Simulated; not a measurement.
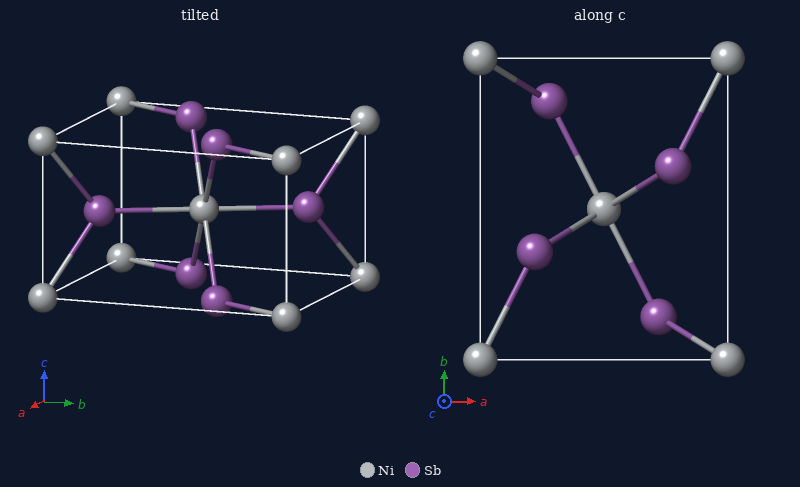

Drawn in the ball-and-stick manner and seen slightly off an axis and along the c axis. Lines trace the edges of the conventional unit cell. Cell: a = 5.15 Å, b = 6.28 Å, c = 3.83 Å, α = 90.00°, β = 90.00°, γ = 90.00°.

Provenance: a structure as deposited in the Crystallography Open Database. Earlier steps of the study, as a rule a relaxation of our own, may have changed the cell and positions, so they can lie some per cent off the listed ones. It was run through an electronic-structure code as a DFT input.

### Give a description of the structure.

Formula: NiSb2. The atoms follow space group Pnnm (No. 58); the Bravais lattice is primitive orthorhombic. Counting shared atoms by their share gives 2 Ni, 4 Sb, or 6 atoms. About every Ni there are six Sb in a distorted octahedral arrangement at about 2.5 Å. Each Sb has three Ni and one Sb in a distorted tetrahedral arrangement (about 2.5 Å to Ni, 2.9 Å to Sb). The bonds build a three-dimensional framework.

Electronic-structure method: unnamed code, DFT PBEsol, scalar-relativistic, plane waves, PAW. Parameters: a cutoff energy of 420 eV, k-point mesh 8×6×10, Gaussian smearing of 0.1 eV, no spin polarisation (a spin-restricted run, not always the ground state).

### Is the electronic structure metallic or gapped?

No gap: in this calculation bands cross the Fermi level.

### What net charge does each kind of atom have (Bader)?

Ni -0.38 e; Sb +0.19 e.

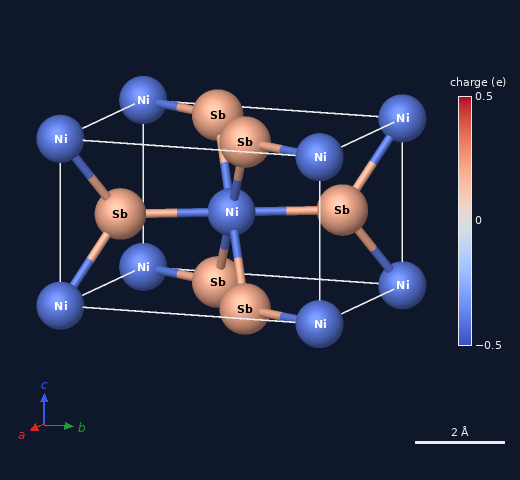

The atoms coloured by those charges. The run's cell of 6 atoms is drawn.

### Do the forces and the stress vanish for this geometry?

Yes. All forces vanish to within 0.01 eV/Å. The pressure is 0.0 GPa, close to zero.

A run of the PBEsol single point behind this (6 atoms in its input) took 4.8 min (wall time) on one thread of Arm Neoverse V1, with a peak memory of 1.4 GiB. Launch command: `dft run input.yaml --threads 1 --pin off --max-ram 2560MiB --backend cpu --events-out ev --progress --plain --runs-dir out`. The host was shared, so the time is rough. The program was a development build.
